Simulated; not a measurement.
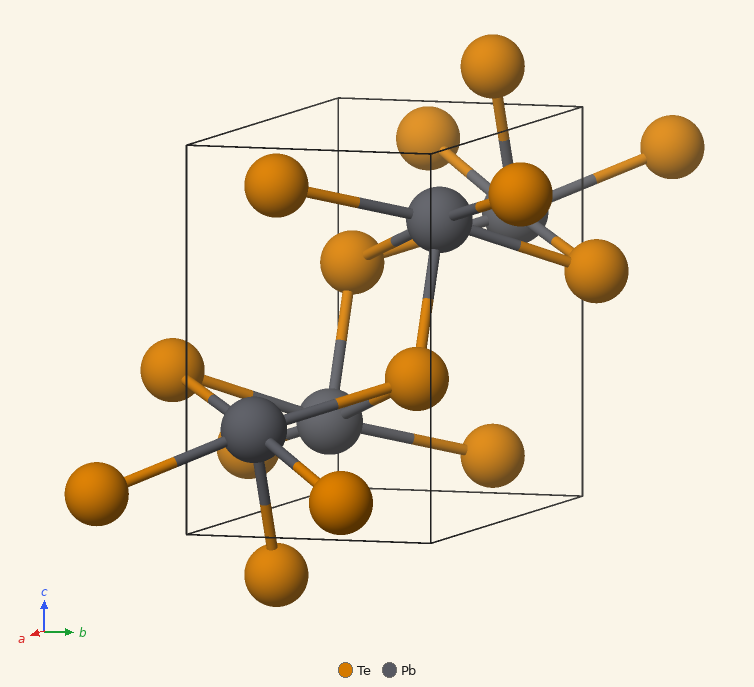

Drawn in the ball-and-stick manner and seen slightly off an axis. One conventional unit cell is framed, with atoms on its boundary repeated. A few atoms beyond the faces are included. Cell: a = 8.49 Å, b = 4.66 Å, c = 7.07 Å, α = 90.00°, β = 90.00°, γ = 90.00°.

Its origin is a structure listed in the Materials Project. Earlier steps of the study may have refined or changed the cell and positions. It was run through an electronic-structure code as a DFT input.

Q: Caption:

A: It has the composition TePb. The atoms follow space group Pnma (No. 62); the Bravais lattice is primitive orthorhombic. It has 8 atoms to the cell (4 Te, 4 Pb). Te is linked to five Pb at about 3.0 to 3.4 Å. The coordination shell of Pb holds five Te in a distorted square pyramidal arrangement at about 3.0 to 3.4 Å. The bonds build a three-dimensional framework.

Run with DFT r2SCAN, scalar-relativistic, plane waves, PAW and these settings: a basis cut at 500 eV, k-point mesh 4×6×4, Gaussian smearing of 0.02 eV, no spin polarisation.

Q: Metal or not?

A: A semiconductor at this level, with a gap of 1.09 eV, indirect.

Q: Predict the Bader charges.

A: Te -0.74 e; Pb +0.74 e.

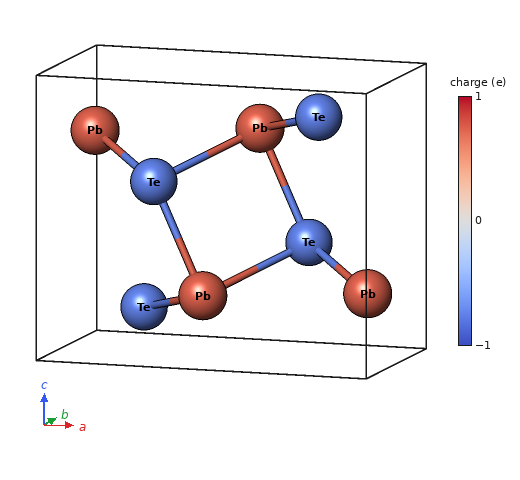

The atoms coloured by those charges. The run's cell of 8 atoms is drawn.

Q: Has the structure come to rest?

A: Yes. All forces vanish to within 0.01 eV/Å. The pressure is 0.0 GPa, close to zero.

Cost: the r2SCAN single point behind this (8 atoms in its input) took 4.4 min of wall time on 2 threads of Arm Neoverse V1, with a peak memory of 2.8 GiB. Launch command: `dft run input.yaml --threads 2 --pin off --max-ram 5120MiB --backend cpu --events-out ev --progress --plain --runs-dir out`. The host was shared, so the time is rough. The program was a development build.
